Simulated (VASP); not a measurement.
**Geometry relaxation, with input and output: BN (part 2 of 2)**

BN (slab, 2 atoms in the cell); Kohn-Sham DFT of a periodic cell, LDA, VASP PAW LDA potentials, recommended, no spin polarisation (VASP 6.6.1); cutoff 600 eV, 15×15×1 k-mesh, Gaussian smearing of 0.03 eV. The structure derives from an entry of the Crystallography Open Database.

Geometry of the input (Å; fractional positions):
```
2.4982  0.0000  0.0000
-1.2491  2.1635  0.0000
0.0000  0.0000  18.0000
B  0.6667  0.3333  0.5000
N  0.3333  0.6667  0.5000
```

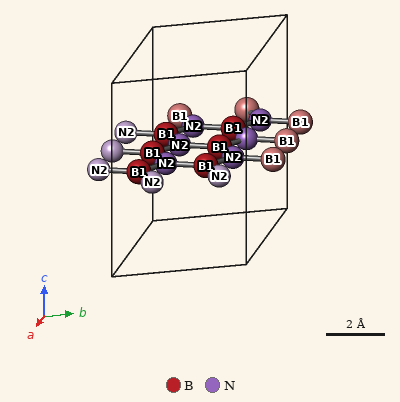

*The geometry at step 1 of the log (ball-and-stick view of the 3 × 2 repeat of the cell, with the vacuum cut short, seen slightly off an axis; neighbours outside the cell are drawn fainter; atoms are numbered from 1 in the order of the input).*

**Parts of OUTCAR, continued**
```
   k-points           NKPTS =     27   k-points in BZ     NKDIM =     27   number of bands    NBANDS=      8
   number of dos      NEDOS =    301   number of ions     NIONS =      2
   total plane-waves  NPLWV =  57600
   dimension x,y,z NGX =    20 NGY =   20 NGZ =  144
   dimension x,y,z NGXF=    40 NGYF=   40 NGZF=  288
   ions per type =               1   1
   NGX,Y,Z   is equivalent  to a cutoff of  13.31, 13.31, 13.30 a.u.
   NGXF,Y,Z  is equivalent  to a cutoff of  26.62, 26.62, 26.60 a.u.
 SYSTEM =  BN
   PREC   = accura    normal or accurate (medium, high low for compatibility)
   ISTART =      0    job   : 0-new  1-cont  2-samecut
   ICHARG =      2    charge: 1-file 2-atom 10-const
   ISPIN  =      1    spin polarized calculation?
   LNONCOLLINEAR =      F non collinear calculations
   LSORBIT =      F    spin-orbit coupling
   LASPH  =      T    aspherical Exc in radial PAW
   ENCUT  =  600.0 eV  44.10 Ry    6.64 a.u.   4.99  4.99 35.95*2*pi/ulx,y,z
   NELM   =     80;   NELMIN=  2; NELMDL= -5     # of ELM steps
   EDIFF  = 0.1E-05   stopping-criterion for ELM
   LREAL  =      F    real-space projection
   EDIFFG = -.1E-01   stopping-criterion for IOM
   NSW    =     90    number of steps for IOM
   IBRION =      2    ionic relax: 0-MD 1-quasi-New 2-CG
   NFREE  =      1    steps in history (QN), initial steepest desc. (CG)
   ISIF   =      3    stress and relaxation
   ISYM   =      2    0-nonsym 1-usesym 2-fastsym
   POTIM  = 0.5000    time-step for ionic-motion
   TEBEG  =    0.0;   TEEND  =   0.0 temperature during run
   PSTRESS=    0.0 pullay stress
   NELECT =       8.0000    total number of electrons
   NUPDOWN=      -1.0000    fix difference up-down
   EMIN   =  10.00;   EMAX   =-10.00  energy-range for DOS
   EFERMI =   0.00;   METHOD = LEGACY
   ISMEAR =     0;   SIGMA  =   0.03  broadening in eV -4-tet -1-fermi 0-gaus
   EFERMI_NEDOS =   21; number of points for ismear=-14 and -15
   IALGO  =     38    algorithm
   IMIX   =      4    mixing-type and parameters
     AMIX     =   0.40;   BMIX     =  1.00
     AMIX_MAG =   1.60;   BMIX_MAG =  1.00
  volume/ion in A,a.u.               =      48.65       328.28
  Fermi-wavevector in a.u.,A,eV,Ry     =   0.711892  1.345282  6.895307  0.506791
  Thomas-Fermi vector in A             =   1.799124
   LORBIT       =      0    0 simple, 1 ext, 2 COOP (PROOUT), +10 PAW based schemes
   GGA     = CA    functional components
   LHFCALC =     F    Hartree Fock is set to
   AEXX    =    0.0000 exact exchange contribution
   IVDW    =     0    specifies the selected vdW correction
   LEPSILON=     F    determine dielectric tensor
   LRPA    =     F    only Hartree local field effects (RPA)
 conjugate gradient relaxation of ions
 non-spin polarized calculation
 Gauss-broadening in eV      SIGMA  =   0.03
  energy-cutoff  :      600.00
  volume of cell :       97.29
 maximum number of plane-waves:      3293
 NGX is ok and might be reduce to    20
   NGX =  9   NGY =  9   NGZ = 71

--------------------------------------- Ionic step        1  -------------------------------------------

 number of electron       8.0000000 magnetization

 Free energy of the ion-electron system (eV)
  ---------------------------------------------------
  ext. energy  EPLUGINS =         0.00000000
  ---------------------------------------------------
  free energy    TOTEN  =       -19.23719905 eV

  energy without entropy =      -19.23719905  energy(sigma->0) =      -19.23719905

------------------------ aborting loop because EDIFF is reached ----------------------------------------

  FORCE on cell =-STRESS in cart. coord.  units (eV):
  Direction    XX          YY          ZZ          XY          YZ          ZX
  --------------------------------------------------------------------------------------
  -------------------------------------------------------------------------------------
  Total       -0.4677684     -0.4677684     -0.0267747      0.0000000      0.0000000      0.0000000
  in kB       -7.7031801     -7.7031801     -0.4409242      0.0000000      0.0000000      0.0000000
  external PRESSURE =      -5.2824281 kB  Pullay stress =       0.0000000 kB

 VOLUME and BASIS-vectors are now :
 -----------------------------------------------------------------------------
  energy-cutoff  :      600.00
  volume of cell :       97.29
      direct lattice vectors                 reciprocal lattice vectors
     2.498240000  0.000000000  0.000000000     0.400281798  0.231102805  0.000000000
    -1.249120000  2.163539300  0.000000000     0.000000000  0.462205609  0.000000000
     0.000000000  0.000000000 18.000000000     0.000000000  0.000000000  0.055555556

 POSITION                                       TOTAL-FORCE (eV/Angst)
 -----------------------------------------------------------------------------------
      1.24912      0.72118      9.00000        -0.000000      0.000000      0.000000
     -0.00000      1.44236      9.00000         0.000000     -0.000000      0.000000
 -----------------------------------------------------------------------------------
    total drift:                                0.000008     -0.000005      0.000000

  FREE ENERGIE OF THE ION-ELECTRON SYSTEM (eV)
  ---------------------------------------------------
  free  energy   TOTEN  =       -19.2371990490 eV

  energy  without entropy=      -19.2371990490  energy(sigma->0) =      -19.23719905

--------------------------------------- Ionic step        2  -------------------------------------------

 number of electron       8.0000000 magnetization

------------------------ aborting loop because EDIFF is reached ----------------------------------------

  FORCE on cell =-STRESS in cart. coord.  units (eV):
  Direction    XX          YY          ZZ          XY          YZ          ZX
  --------------------------------------------------------------------------------------
  -------------------------------------------------------------------------------------
  Total        0.9533430      0.9533430     -0.0287689     -0.0000000      0.0000000      0.0000000
  in kB       16.0599612     16.0599612     -0.4846396     -0.0000000      0.0000000      0.0000000
  external PRESSURE =      10.5450943 kB  Pullay stress =       0.0000000 kB

 VOLUME and BASIS-vectors are now :
 -----------------------------------------------------------------------------
  energy-cutoff  :      600.00
  volume of cell :       95.11
      direct lattice vectors                 reciprocal lattice vectors
     2.470051869  0.000000000  0.000000000     0.404849798  0.233740140  0.000000000
    -1.235025935  2.139127663  0.000000000     0.000000000  0.467480281  0.000000000
     0.000000000  0.000000000 18.000000000     0.000000000  0.000000000  0.055555556

 POSITION                                       TOTAL-FORCE (eV/Angst)
 -----------------------------------------------------------------------------------
      1.23503      0.71304      9.00000        -0.000000      0.000000      0.000000
     -0.00000      1.42609      9.00000         0.000000      0.000000      0.000000
 -----------------------------------------------------------------------------------
    total drift:                                0.000008     -0.000005      0.000000

  FREE ENERGIE OF THE ION-ELECTRON SYSTEM (eV)
  ---------------------------------------------------
  free  energy   TOTEN  =       -19.2318255468 eV

  energy  without entropy=      -19.2318255468  energy(sigma->0) =      -19.23182555

--------------------------------------- Ionic step        3  -------------------------------------------

 number of electron       8.0000000 magnetization

 Free energy of the ion-electron system (eV)
  ---------------------------------------------------
  ext. energy  EPLUGINS =         0.00000000
  ---------------------------------------------------
  free energy    TOTEN  =       -19.23898253 eV

  energy without entropy =      -19.23898253  energy(sigma->0) =      -19.23898253

 E-fermi :  -4.3605     XC(G=0):  -2.3872     alpha+bet : -2.0859

 val. band max:       -4.5395964601   @ k =   0.3333   0.3333   0.0000
 cond. band min:       0.0610760692   @ k =   0.3333   0.3333   0.0000
 fundamental gap:      4.6006725293
 Fermi energy:        -4.3605038684

 k-point     1 :       0.0000    0.0000    0.0000
  band No.  band energies     occupation
      1     -22.1084      2.00000
      2      -9.9513      2.00000
      3      -5.8780      2.00000
      4      -5.8780      2.00000
      5       0.2475      0.00000
      6       1.3521      0.00000
      7       1.7836      0.00000
      8       2.9214      0.00000

 k-point     2 :       0.0667    0.0000    0.0000
  band No.  band energies     occupation
      1     -22.0217      2.00000
      2      -9.8339      2.00000
      3      -6.2383      2.00000
      4      -6.0509      2.00000
      5       0.3964      0.00000
      6       1.4877      0.00000
      7       1.9279      0.00000
      8       3.0556      0.00000

 k-point     3 :       0.1333    0.0000    0.0000
  band No.  band energies     occupation
      1     -21.7642      2.00000
      2      -9.4848      2.00000
      3      -7.2017      2.00000
      4      -6.5012      2.00000
      5       0.8293      0.00000
      6       1.8893      0.00000
      7       2.3595      0.00000
      8       3.4505      0.00000

 k-point     4 :       0.2000    0.0000    0.0000
  band No.  band energies     occupation
      1     -21.3455      2.00000
      2      -8.9147      2.00000
      3      -8.5274      2.00000
      4      -7.0847      2.00000
      5       1.5259      0.00000
      6       2.5264      0.00000
      7       3.0756      0.00000
      8       4.0523      0.00000

 k-point     5 :       0.2667    0.0000    0.0000
  band No.  band energies     occupation
      1     -20.7861      2.00000
      2      -9.9923      2.00000
      3      -8.1472      2.00000
      4      -7.6696      2.00000
      5       2.4696      0.00000
      6       3.1461      0.00000
      7       4.0727      0.00000
      8       4.4547      0.00000

 [... the levels of 18 k-points are left out ...]

 k-point    24 :       0.4000    0.2000    0.0000
  band No.  band energies     occupation
      1     -18.5922      2.00000
      2     -13.0543      2.00000
      3     -10.4879      2.00000
      4      -4.9612      2.00000
      5       0.2015      0.00000
      6       7.7271      0.00000
      7       8.3480      0.00000
      8       8.8283      0.00000

 [... further k-points ...]

------------------------ aborting loop because EDIFF is reached ----------------------------------------

  FORCE on cell =-STRESS in cart. coord.  units (eV):
  Direction    XX          YY          ZZ          XY          YZ          ZX
  --------------------------------------------------------------------------------------
  -------------------------------------------------------------------------------------
  Total       -0.0037580     -0.0037580     -0.0279694      0.0000000     -0.0000000      0.0000000
  in kB       -0.0623543     -0.0623543     -0.4640849      0.0000000     -0.0000000      0.0000000
  external PRESSURE =      -0.1962645 kB  Pullay stress =       0.0000000 kB

 VOLUME and BASIS-vectors are now :
 -----------------------------------------------------------------------------
  energy-cutoff  :      600.00
  volume of cell :       96.56
      direct lattice vectors                 reciprocal lattice vectors
     2.488838205  0.000000000  0.000000000     0.401793897  0.231975815  0.000000000
    -1.244419102  2.155397106  0.000000000     0.000000000  0.463951630  0.000000000
     0.000000000  0.000000000 18.000000000     0.000000000  0.000000000  0.055555556

 POSITION                                       TOTAL-FORCE (eV/Angst)
 -----------------------------------------------------------------------------------
      1.24442      0.71847      9.00000         0.000000     -0.000000      0.000000
     -0.00000      1.43693      9.00000        -0.000000      0.000000      0.000000
 -----------------------------------------------------------------------------------
    total drift:                                0.000008     -0.000005      0.000000

  FREE ENERGIE OF THE ION-ELECTRON SYSTEM (eV)
  ---------------------------------------------------
  free  energy   TOTEN  =       -19.2389825346 eV

  energy  without entropy=      -19.2389825346  energy(sigma->0) =      -19.23898253

 reached required accuracy - stopping structural energy minimisation
```

**CONTCAR**
```
BN
   1.00000000000000
     2.4888382045335349    0.0000000000000000    0.0000000000000000
    -1.2444191022667674    2.1553971063384885    0.0000000000000000
     0.0000000000000000    0.0000000000000000   18.0000000000000000
  B               N
     1     1
Direct
     0.6666666699999979    0.3333333300000021    0.5000000000000000
     0.3333333300000021    0.6666666699999979    0.5000000000000000

  0.00000000E+00  0.00000000E+00  0.00000000E+00
  0.00000000E+00  0.00000000E+00  0.00000000E+00
```

**Trajectory as extended XYZ (Å, eV, eV/Å), 3 frames, from step=0 to step=2**
```
2
Lattice="2.4982 0.0000 0.0000 -1.2491 2.1635 0.0000 0.0000 0.0000 18.0000" Properties=species:S:1:pos:R:3:forces:R:3 step=0 energy=-19.23720
B     1.2491    0.7212    9.0000    0.0000   0.0000   0.0000
N     0.0000    1.4424    9.0000    0.0000   0.0000   0.0000
2
Lattice="2.4701 0.0000 0.0000 -1.2350 2.1391 0.0000 0.0000 0.0000 18.0000" Properties=species:S:1:pos:R:3:forces:R:3 step=1 energy=-19.23183
B     1.2350    0.7130    9.0000    0.0000   0.0000   0.0000
N     0.0000    1.4261    9.0000    0.0000   0.0000   0.0000
2
Lattice="2.4888 0.0000 0.0000 -1.2444 2.1554 0.0000 0.0000 0.0000 18.0000" Properties=species:S:1:pos:R:3:forces:R:3 step=2 energy=-19.23898
B     1.2444    0.7185    9.0000    0.0000   0.0000   0.0000
N     0.0000    1.4369    9.0000    0.0000   0.0000   0.0000
```

**Summary**

- outcome: converged
- electrons treated: 8
- free energy: −19.2390 eV
- Fermi energy: −4.361 eV
- gap on the k-point mesh: 4.60 eV
- final volume: 96.56 Å³
- largest force (length of the vector) at the end: under 0.001 eV/Å
- hardware: 1 thread of Intel Xeon (Emerald Rapids), 64 GiB of memory available, shared host
- wall time: 34 s
- peak memory: 0.2 GiB
